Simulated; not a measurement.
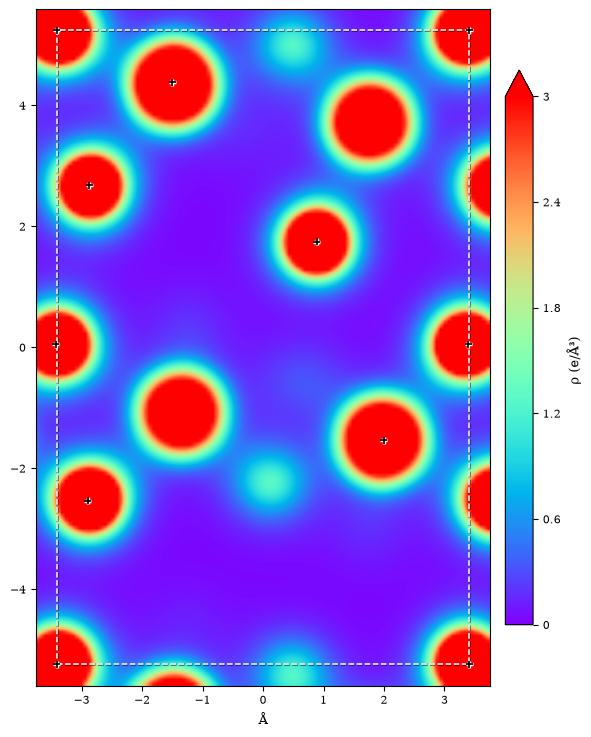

The valence charge density (pseudo) on a plane through atoms (crosses mark nuclei in the plane).

Theory: DFT PBE, scalar-relativistic, plane waves, PAW.

Candidates:
A. Zr₈O₁₇ (cell charge −2, with a compensating background) (cell with a defect), a = 6.82 Å, b = 7.38 Å, c = 7.38 Å, α = 90.58°, β = 116.25°, γ = 116.25°. 
B. VSn₇O₁₆ (cell with a defect), a = 6.83 Å, b = 6.83 Å, c = 8.08 Å, α = 115.00°, β = 115.00°, γ = 90.00°. Spin-polarised.
C. KZn₁₅S₁₆ (cell with a defect), a = 9.43 Å, b = 9.43 Å, c = 9.43 Å, α = 109.47°, β = 109.47°, γ = 109.47°. Spin-polarised.

Which system is this?

Answer. Candidate A: Zr₈O₁₇ on the (011) plane of the calculation cell, which holds Zr and O. Zr–O (2.10 Å): the density is about 0.71 e/Å³ at the midpoint. Zr–O (2.13 Å): ρ is about 0.64 e/Å³ halfway.

Timing: 3 timed runs behind this (PBE relaxation; inputs of 24 to 32 atoms) took 56 s to 1.7 min of wall time each, on 8 threads of Arm Neoverse V1 or Arm Neoverse V2. The hosts were shared, so the times are rough. The program was a development build.
